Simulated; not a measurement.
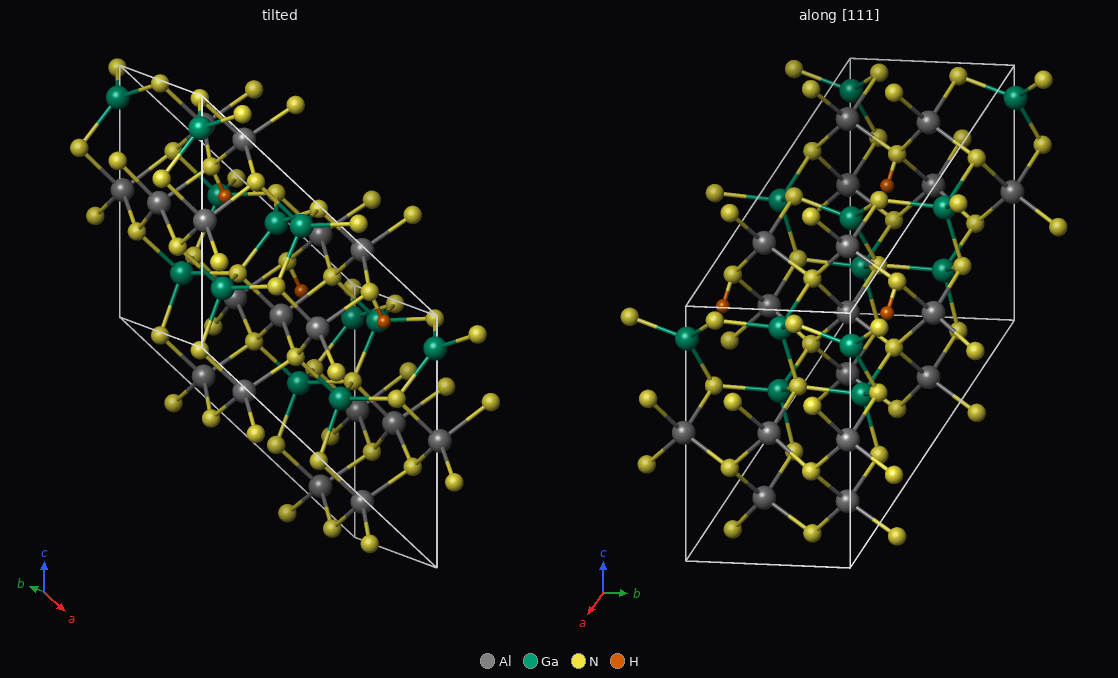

The image is a ball-and-stick drawing of a crystal, viewed slightly off an axis and along [111]. Lines trace the edges of the conventional unit cell. Some neighbours outside the box are added.

- Formula: Al4Ga4HN8.
- Space group Cm (No. 8), lattice base-centred monoclinic.
- One cell contains 8 Al, 8 Ga, 2 H, 16 N, 34 atoms in all.
- The numbers of neighbours within bonding distance are Al 4, Ga 3 to 4 (mean 3.8), H 1 and N 4.

The structure comes from a structure listed in the Materials Project, repeated into a supercell with a point defect put in. Later steps of the study changed the cell or its atoms. The atoms were relaxed in a fixed cell with the program, DFT PBE, scalar-relativistic, plane waves, PAW.

A run of the PBE relaxation behind this (17 atoms in its input) took 60 s (wall time) on 4 threads of Arm Neoverse V1, with a peak memory of 0.57 GiB. The host was shared with other jobs. The program was a development build.
